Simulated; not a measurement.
**Energy of SiO2 along a shift of atoms along one path**

System: SiO2 (Amm2, 6 atoms in the cell).
Method: DFT r2SCAN, scalar-relativistic, plane waves, PAW, no spin polarisation.

The 6 runs differ only in the geometry, by a shift of atoms along one path in a fixed cell. The shift s is measured from run 4: O3 moves along the Cartesian direction (0.71, 0.71, 0.00). The structure derives from a Materials Project entry.

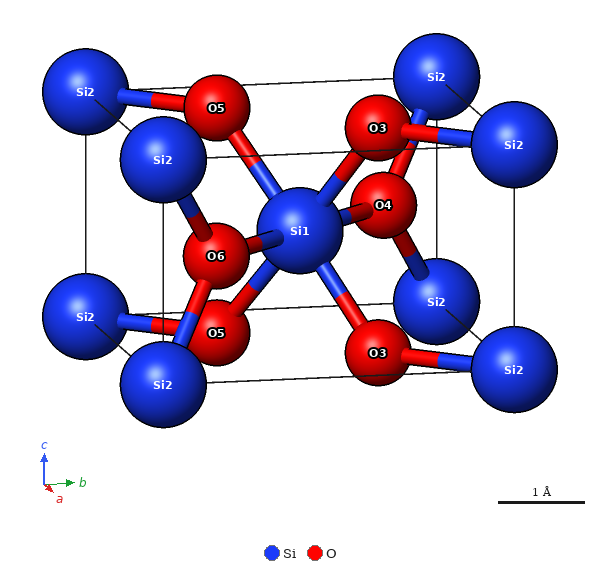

Figure 1. The structure of run 4 (ball-and-stick view of the cell of the calculation, seen slightly off an axis; atoms are numbered from 1 in the order of the input). An atom can appear more than once, as a periodic image.

## Input of run 4
```yaml
crystal:
  lattice:
    - [4.1854060871, 0.0, 0.0]
    - [0.0, 4.1854060871, 0.0]
    - [0.0, 0.0, 2.6687449852]
  atoms:
    - { symbol: Si, position: [0.5, 0.5, 0.5] }
    - { symbol: Si, position: [0.0, 0.0, 0.0] }
    - { symbol: O, position: [0.6826165166, 0.6826165166, 0.0] }
    - { symbol: O, position: [0.1938852015, 0.8061147985, 0.5] }
    - { symbol: O, position: [0.3061147985, 0.3061147985, 0.0] }
    - { symbol: O, position: [0.8061147985, 0.1938852015, 0.5] }
basis:
  ecutwfc: 500
kpoints:
  mp_grid: { grid: [6, 6, 8] }
hamiltonian:
  xc: r2scan
scf:
  occupations: { method: gaussian, width: 0.05 }
output:
  forces: true
  stress: true
  eigenvalues: true
```

Command:
```bash
dft run input.yaml --threads 1 --pin off --max-ram 2560MiB --backend cpu --events-out ev --progress --plain --runs-dir out
```

Run 3 differs from it as follows:
```diff
-    - { symbol: O, position: [0.6826165166, 0.6826165166, 0.0] }
+    - { symbol: O, position: [0.6769906215, 0.6769906215, 0.0] }
```

## Results, with one run withheld

| run | shift s of O3 (Å) | free energy per atom, from the lowest run given (meV) | pressure (GPa) | gap on the mesh (eV) | force along the path (eV/Å) |
| --- | --- | --- | --- | --- | --- |
| 1 | −0.1000 | 65.67 | 7.89 | 6.49 | 5.688 |
| 2 | −0.0666 | 37.31 | 5.71 | 6.55 | 4.507 |
| 3 | −0.0333 | ? | ? | ? | ? |
| 4 | 0.0000 | 0.00 | 2.23 | 6.58 | 2.231 |
| 5 | 0.1334 | 0.12 | −0.92 | 6.36 | −2.271 |
| 6 | 0.2000 | 38.66 | −0.38 | 6.13 | −4.713 |

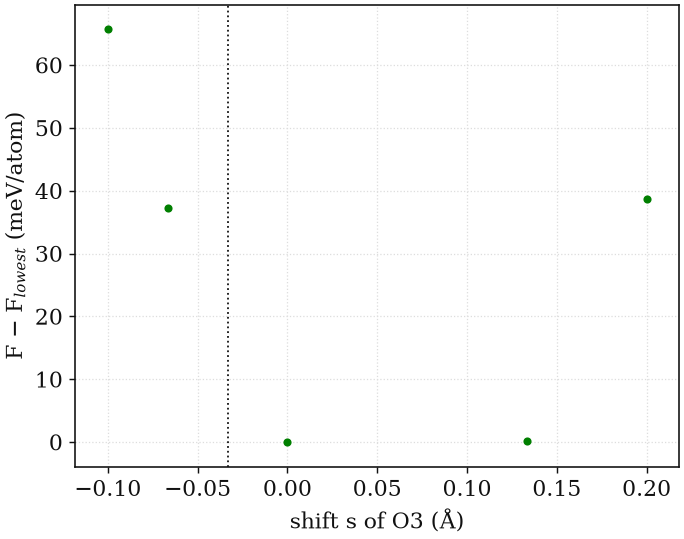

Figure 2. Free energy per atom of the runs given; the dotted line marks run 3.

Estimate the energy of run 3 from the others.

A cubic polynomial in the coordinate, fitted to the 5 runs given, misses them by at most 0.15 meV per atom. With x = s − 0.0334, it reads F = −9.5455 − 188.35 x + 2835.5 x² + 187.43 x³ (meV per atom). At run 3 it gives 15.58 meV per atom, and the run itself gives 15.50. The slope of the fit gives a force −dF/ds of 3.385 eV/Å along the path (summed over the atoms that move), and the printed forces give 3.358 eV/Å. The fit has its minimum at s = 0.0665 Å. The gap on the mesh lies between 6.13 eV (run 6) and 6.58 eV (run 4); run 3 has 6.58 eV. These are gaps of this functional on this mesh, which can miss the band edges; they aren't the measured gap.

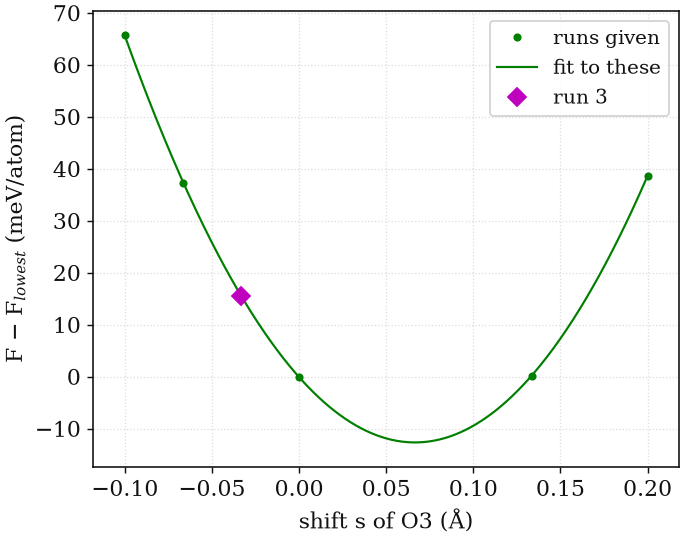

Figure 3. The fit and the withheld run.

## Output, shortened to warnings, some set-up lines, iterations and results (run 3)
```
Basis set: ecut = 500 eV, 1177 PW (Γ), exchange–correlation on 128×128×80 points (64 copies of the dense FFT grid, shifted against one another)
Symmetry: 4 space group operations
k-points: 65 of 288 (time reversal used)
Initial density: superposition of atomic densities (neutral atoms: chi_scale 0, normalization atom), corrected by the library's trained network
[...]
SCF iter   1: F=—  HF=-3558.870062 eV  |F-HF|=—  |Δ(HF+E_count)|=         —  Δρ=1.18e-2  dr2=5.91e-2  dr2_τ=5.41e-1  ethr=1.77e-3  ⟨swp⟩=6.2  Hψ=8012  notcnv=0  defer=2
SCF iter   2: F=—  HF=-3559.168724 eV  |F-HF|=—  |Δ(HF+E_count)|=   2.99e-1  Δρ=6.40e-3  dr2=7.24e-3  dr2_τ=1.53e-3  ethr=1.85e-4  ⟨swp⟩=3.0  Hψ=3498  notcnv=0  defer=110
SCF iter   3: F=—  HF=-3559.169550 eV  |F-HF|=—  |Δ(HF+E_count)|=   8.26e-4  Δρ=1.94e-3  dr2=6.70e-4  dr2_τ=1.12e-4  ethr=2.26e-5  ⟨swp⟩=3.0  Hψ=2370  notcnv=0  defer=45
SCF iter   4: F=—  HF=-3559.169608 eV  |F-HF|=—  |Δ(HF+E_count)|=   5.86e-5  Δρ=2.33e-4  dr2=1.96e-5  dr2_τ=1.93e-6  ethr=2.09e-6  ⟨swp⟩=2.8  Hψ=2397  notcnv=0  defer=45
SCF iter   5: F=—  HF=-3559.169604 eV  |F-HF|=—  |Δ(HF+E_count)|=   4.17e-6  Δρ=8.94e-5  dr2=3.73e-6  dr2_τ=3.31e-7  ethr=6.14e-8  ⟨swp⟩=2.0  Hψ=2099  notcnv=0  defer=45
SCF iter   6: F=—  HF=-3559.169604 eV  |F-HF|=—  |Δ(HF+E_count)|=   2.50e-7  Δρ=3.15e-5  dr2=3.70e-7  dr2_τ=3.02e-8  ethr=1.16e-8  ⟨swp⟩=2.0  Hψ=1981  notcnv=0  defer=45
SCF iter   7: F=-3559.169604 eV  HF=-3559.169604 eV  |F-HF|=1.87e-9  |Δ(HF+E_count)|=   1.54e-8  Δρ=1.03e-5  dr2=2.85e-8  dr2_τ=2.11e-9  ethr=3.13e-10  ⟨swp⟩=9.1  Hψ=6689  …
SCF 1 converged in 7 iterations: F = -3559.169604 eV  dr2 = 2.85e-8
SCF converged after 7 iterations
Free energy (F): -3559.169604 eV
Harris-Foulkes:  -3559.169604 eV  (|F-HF|=1.87e-9)
Internal energy: -3559.169604 eV  (E = F + TS)
E sigma→0 (E₀):  -3559.169604 eV
Fermi energy:    13.359879 eV
--- Per-component energies (eV) ---
  E_band       = 41.671013
  E_kinetic    = 821.460870
  E_local      = -1236.585259  (includes V_loc(G=0)·N_el)
  E_nonlocal   = 232.224831
  E_hartree    = 442.745934
  E_xc         = -404.360707
  E_vxc        = -534.143839  (∫ρ·V_xc dr)
  E_paw        = -1683.290416  (= ΣΔE_a)
  E_vpaw       = -158.700268  (= ΣTr[D̂ρ^β])
  E_aug_tail   = 0.004564  (compensation charges beyond the density's cutoff)
  E_vtau       = 31.923463  (kinetic-family band-sum trace: ∫τ·v_τ [+ j·A + Jᵃ·Aᵃ] dr)
  E_ewald      = -1731.088792
  E_core_change = -0.280630  (= ΣΔE_core)
  E_smearing   = -0.000000  (= −TS)
  E_closure    = 0.000000  (closes the sum)
  Σ components = -3559.169604   (vs F -3559.169604, Δ=0.00e0)
--- Forces (eV/Å), atoms counted from 1 ---
  atom   1  Si    -1.05537729    -1.05537729     0.00000000
  atom   2  Si     0.14563533     0.14563533     0.00000000
  atom   3  O      2.37447071     2.37447071     0.00000000
  atom   4  O     -0.65941368     0.00166407     0.00000000
  atom   5  O     -0.80697469    -0.80697469     0.00000000
  atom   6  O      0.00166407    -0.65941368     0.00000000
  max |Σ_I F_I| component: 4.44e-6 eV/Å
--- Stress (GPa, compression-positive) ---
        4.888151       2.351094       0.000000
        2.351094       4.888151       0.000000
        0.000000       0.000000       1.689847
  P = ⅓ Tr σ = 3.8220 GPa (38.220 kbar)
```

Run times: 6 timed runs behind this (r2SCAN single point; inputs of 6 atoms) took 6.8 to 7 s of wall time each (median 6.8 s), on one thread of Intel Xeon 6975P-C (Granite Rapids). The hosts were shared, and the program was a development build.
